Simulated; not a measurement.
**A Fermi-surface study of TiRh (space group P4/mmm, No. 123)**

The calculation's input:

```yaml
crystal:
  lattice:
    - [2.988, 0.0, 0.0]
    - [0.0, 2.988, 0.0]
    - [0.0, 0.0, 3.35]
  atoms:
    - { symbol: Ti, position: [0.5, 0.5, 0.5] }
    - { symbol: Rh, position: [0.0, 0.0, 0.0] }
basis:
  ecutwfc: 420
kpoints:
  mp_grid: { grid: [14, 14, 12] }
hamiltonian:
  xc: pbe
  pseudopotentials: { kind: paw }
scf:
  occupations: { method: gaussian, width: 0.05 }
output:
  forces: true
  eigenvalues: true
  eigenstates:
    nscf_kmesh: { grid: [24, 24, 22] }
    top_band: c6
    de_dk: true
    localisation: true
  stress: true
checkpoint:
  write: ck
  compress: false
  write_wavefunctions: false
  write_every: 100000
```

Command:

```sh
dft run input.yaml --threads 1 --pin off --max-ram 3072MiB --backend cpu --events-out ev --progress --plain --runs-dir out
```

Level of theory: DFT PBE, scalar-relativistic, plane waves, PAW; levels and slopes on a dense k mesh at the converged density. No spin polarisation. The levels come from a k mesh of 24×24×22 points. Cell and positions as given, without relaxation.

## 1. The sheets

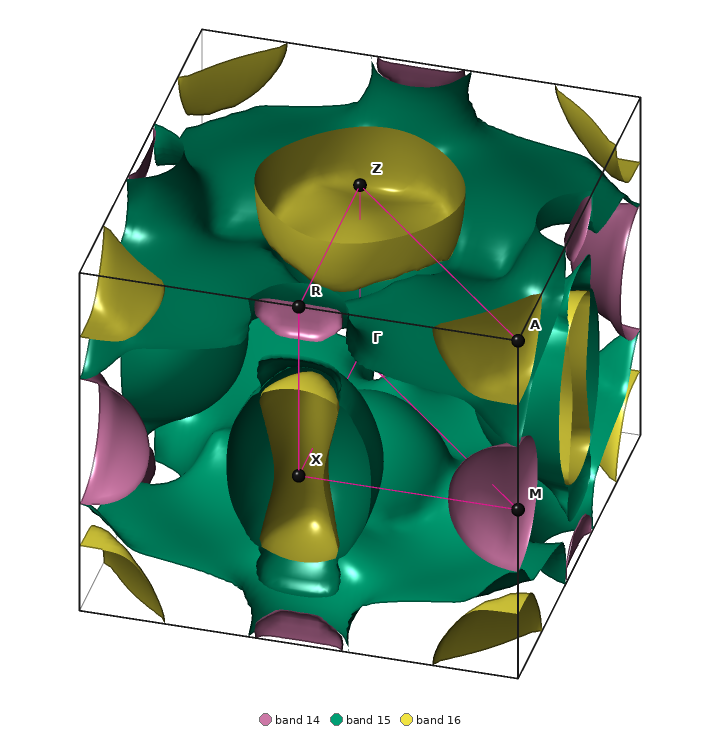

Computed Fermi surface of this crystal. Each colour is one band. The brighter face of a sheet looks towards empty states.

Describe the Fermi surface sheet by sheet.

Answer. Three bands cross the Fermi level; this is a three-dimensional metal.

Band 14: one hole pocket centred at M (1.4 % of the zone) and two hole pockets centred at R (each 0.08 % of the zone).
Band 15: two electron pockets centred at X (each 5.1 % of the zone) and an open sheet between a empty part that runs through the repeated zones in all directions and a filled one that does so in two.
Band 16: one electron pocket centred at Z (4.3 % of the zone), one electron pocket centred at A (2.2 % of the zone) and two electron pockets centred at X (each 1.3 % of the zone).
A pocket cut by a face of the zone is counted once with the part on the opposite face.
The shape of the surface of band 15 changes its kind within 0.03 eV of this level, so small parts may appear, vanish, join or separate.

How large are the density of states and the plasma frequency?

Answer. The density of states at the Fermi level is 2.9 states/eV per primitive cell. The intraband plasma frequencies along the cartesian axes x, y and z of the cell as given are 5.1, 5.1 and 6.4 eV.

## 2. Speeds

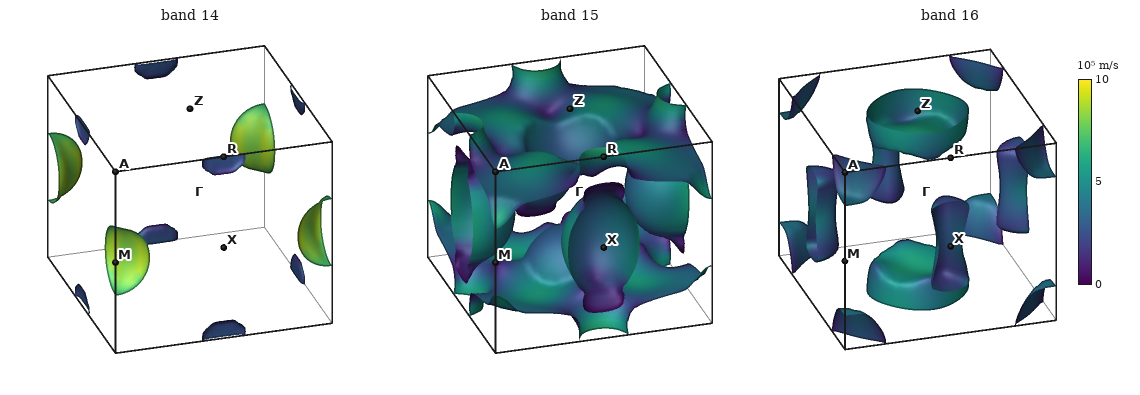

Fermi surface of this crystal, coloured by the Fermi speed.

How fast are the electrons on each sheet?

Answer. Band 14: 2.5 to 8.8 × 10⁵ m/s over most of the sheet, 6.3 × 10⁵ m/s on average over states. Band 15: 1.2 to 6.0 × 10⁵ m/s over most of the sheet, 3.1 × 10⁵ m/s on average over states. Band 16: 1.8 to 6.0 × 10⁵ m/s over most of the sheet, 3.3 × 10⁵ m/s on average over states.

Which of these bands adds most to the density of states at the Fermi level?

Answer. Band 15, with 2.0 of 2.9 states/eV per cell.

## 3. Nesting

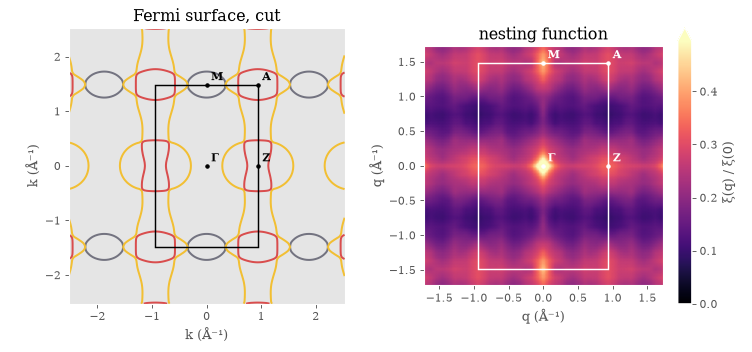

This crystal: a cut of the Fermi surface and the nesting function ξ(q) = Σ δ(ε_k) δ(ε_k+q) over all sheets (each δ a Gaussian as wide as the level changes between mesh points, at least 0.03 eV; heights depend on it), both in the plane through Γ, Z and M.

Where is the strongest nesting away from q = 0?

Answer. The highest maximum lies at M, at q = (−0.50, −0.50, 0.00) in units of the primitive reciprocal vectors. It reaches 0.45 of the value at q = 0, against a mean of 0.18. A peak of ξ alone doesn't prove an instability there.

## 4. Cuts and bands

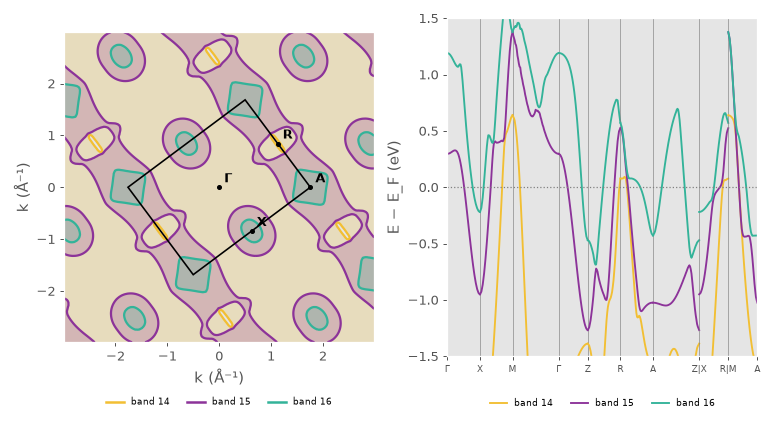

This crystal: cut through the Fermi surface in the plane through Γ, A and R, filled states shaded, and the bands that cross the Fermi level.

Give each band's level at the labelled points, in eV from the Fermi level.

Answer.
| band | Γ | Z | M | A | R | X |
| --- | --- | --- | --- | --- | --- | --- |
| band 14 | below | −1.39 | +0.64 | below | +0.08 | below |
| band 15 | +0.30 | −1.27 | +1.38 | −1.02 | +0.52 | −0.95 |
| band 16 | +1.19 | −0.47 | +1.38 | −0.43 | +0.57 | −0.22 |

Negative values are filled states; "above" and "below" lie outside the plotted window.

## 5. Quantum oscillations

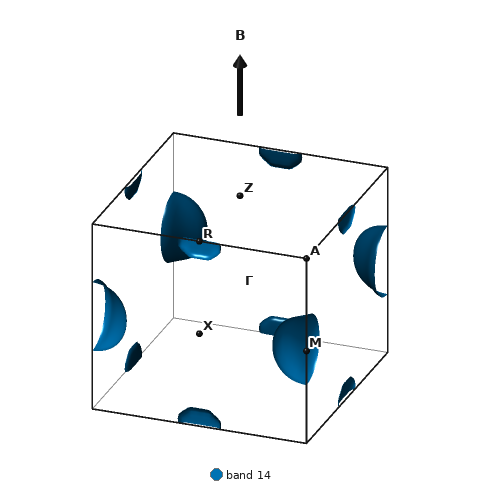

A band of this crystal with a closed pocket at the Fermi level (other bands may have more); the arrow B points along [001]. One band is drawn. The brighter face of a sheet looks towards empty states. Conventional cell: a = 2.99 Å, b = 2.99 Å, c = 3.35 Å, α = 90.00°, β = 90.00°, γ = 90.00°.

Estimate the largest cross-section normal to [001], and the quantum-oscillation frequency for a field along [001], of the pocket of band 14 at M.

Answer. The hole pocket of band 14 at M: about 0.25 Å⁻², so F = ħA/2πe ≈ 2.6 kT; it holds 0.028 holes per cell.

Spin-orbit coupling is left out; with Rh it can split, shift or remove sheets. A magnetic state wasn't tried and may lie lower. Necks and pockets thinner than about two mesh steps aren't resolved, so separate pockets may in truth be joined.

Time for the whole run: 39 s on 1 thread of Arm Neoverse V1, with other jobs on the host, peak memory 0.57 GiB.
